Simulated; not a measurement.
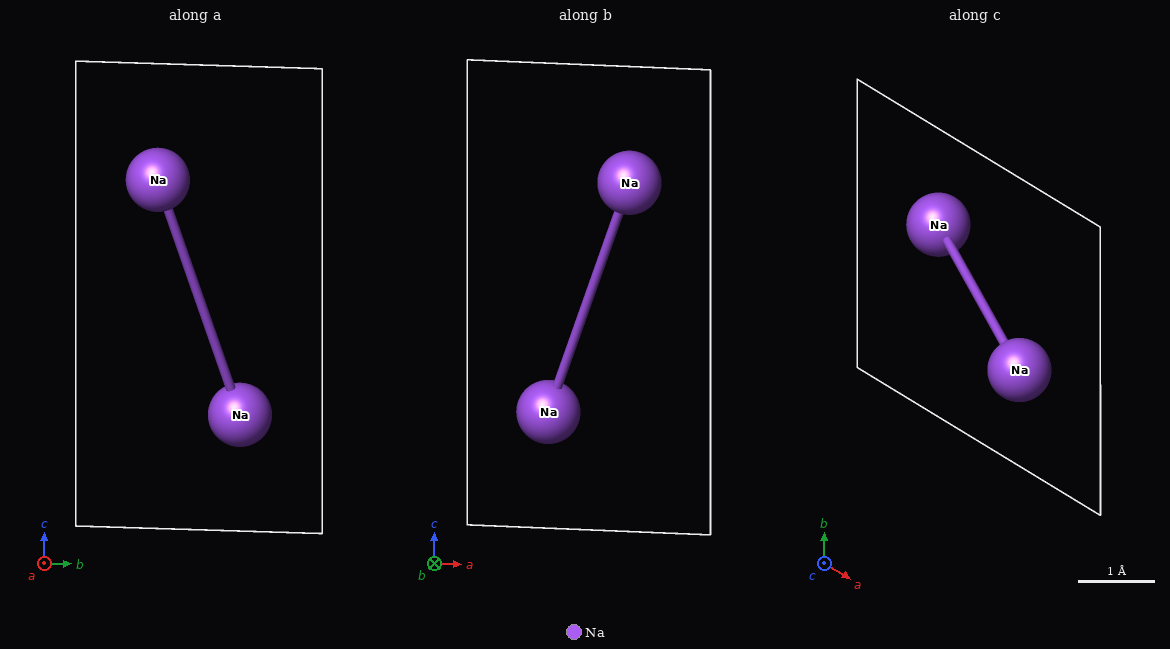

We look at a ball-and-stick model of the crystal along the a axis, along the b axis and along the c axis. The wireframe shows the unit cell.

Size of the cell: a = 3.77 Å, b = 3.82 Å, c = 6.16 Å, α = 90.62°, β = 91.71°, γ = 121.27°.

How many atoms belong to the cell?

Answer. 2 (sodium), counting shared atoms by their share.

What kind of network do the bonds form?

Answer. The bonds build a three-dimensional framework.

What pseudo-symmetry does the cell have?

Answer. Strictly the space group is P-1 (No. 2, within 0.01 Å). It is a distorted form of a primitive hexagonal structure, space group P6_3/mmc (No. 194) within 0.45 Å: hexagonal close-packed (Mg type).

It derives from a measured structure from the Crystallography Open Database. The cell was then strained or its atoms displaced on purpose. A calculation with the program used it as input.

Time and hardware: the run behind this (2 atoms in its input) needed 16 s of wall time on one thread of Intel Xeon Platinum 8488C (Sapphire Rapids), with a peak memory of 0.77 GiB. The host was shared, so the time is rough. The program was a development build.
